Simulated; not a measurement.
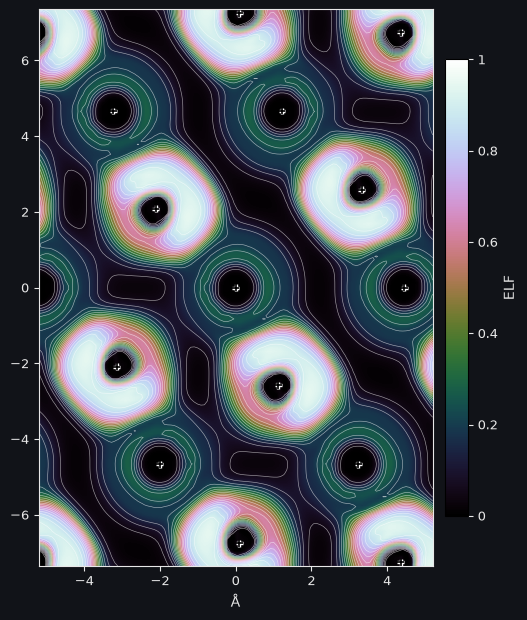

The ELF on a plane through atoms (crosses mark nuclei in the plane).

All numbers below come from an electronic-structure code, DFT r2SCAN, scalar-relativistic, plane waves, PAW.

Candidates:
A. InP₃, a = 8.08 Å, b = 8.08 Å, c = 9.70 Å, α = 90.00°, β = 90.00°, γ = 120.00°. Space group R-3m; changed on purpose from its base cell (strain +0.080 along x and y, -0.040 along z, atoms carried along); not relaxed (largest force 0.9 eV/Å); computed pressure about −8 GPa in this cell.
B. Si₂Ni, a = 5.39 Å, b = 5.39 Å, c = 5.39 Å, α = 90.00°, β = 90.00°, γ = 90.00°. Space group Fm-3m; computed without spin polarisation.

> Which candidate gave the map?

Candidate A: InP₃ on the (110) plane of the conventional cell, which holds In and P. In–P (2.82 Å): the ELF peaks at about 0.95 in the valence shell of P, 1.0 Å from its nucleus, and drops to about 0.20 between the two atoms. In–P (2.96 Å): the ELF peaks at about 0.90 in the valence shell of P, 0.8 Å from its nucleus, and drops to about 0.20 between the two atoms.

Run times: of two timed runs behind this (r2SCAN single point; inputs of 3 to 8 atoms), the shorter needed 21 s of wall time and the longer 70 s, on 1 to 2 threads of AMD EPYC 7R43 (Zen 3) or Arm Neoverse V1. The hosts were shared, so the times are rough. The program was a development build.
